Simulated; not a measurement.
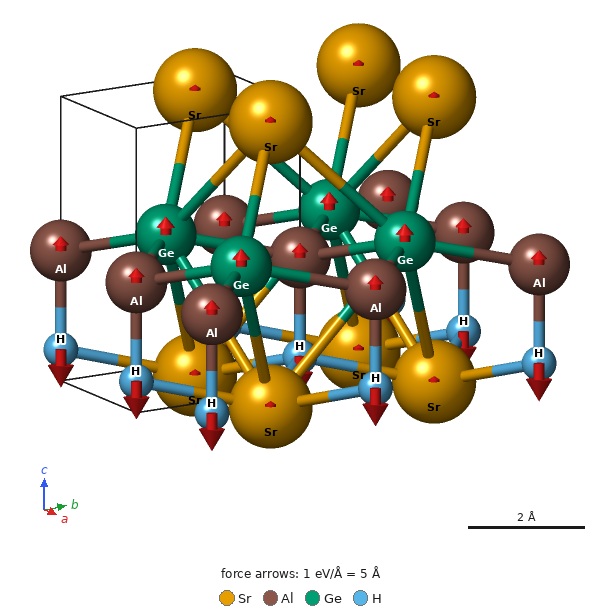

A changed version of solid SrAlGeH (built on the database structure type) at its r2SCAN-relaxed geometry, with the computed forces as red arrows. Style: ball-and-stick. Shown: the cell of the calculation, repeated 2 × 2 × 1 with one cell outlined, slightly off an axis.

Computed with an electronic-structure code, DFT, PBE, plane waves, PAW. (plane-wave cutoff 420 eV; k-point mesh 12 × 12 × 6; occupations fermi dirac; smearing width 0.02 eV; no spin polarisation)

Describe the distortion and the response.

All lengths are scaled by −0.3 % (volume −1.0 %). The atoms were relaxed with r2SCAN under that strain, and this is a single point on that geometry. Energy change: +1.3 meV per atom. Pressure: 0.9 GPa before, 1.5 GPa after. The principal stresses (compression positive) are 1.0 GPa along c and 1.8 GPa across it. The largest force is 0.13 eV/Å, on the H atom, along −c. Some distances before and after: Ge–Sr 3.711 → 3.697 Å, H–Sr 2.510 → 2.500 Å, Ge–Sr 3.288 → 3.278 Å, Al–Ge 2.501 → 2.492 Å. The space group stays P3m1 (No. 156).

Of two timed runs behind this (PBE single point; inputs of 4 atoms), the shorter needed 6.7 s of wall time and the longer 7.1 s, on 4 threads of Arm Neoverse V1. Launch command: `dft run input.yaml --threads 4 --pin off --max-ram 4608MiB --backend cpu --events-out ev --progress --plain --runs-dir out`. The hosts were shared, and the program was a development build.
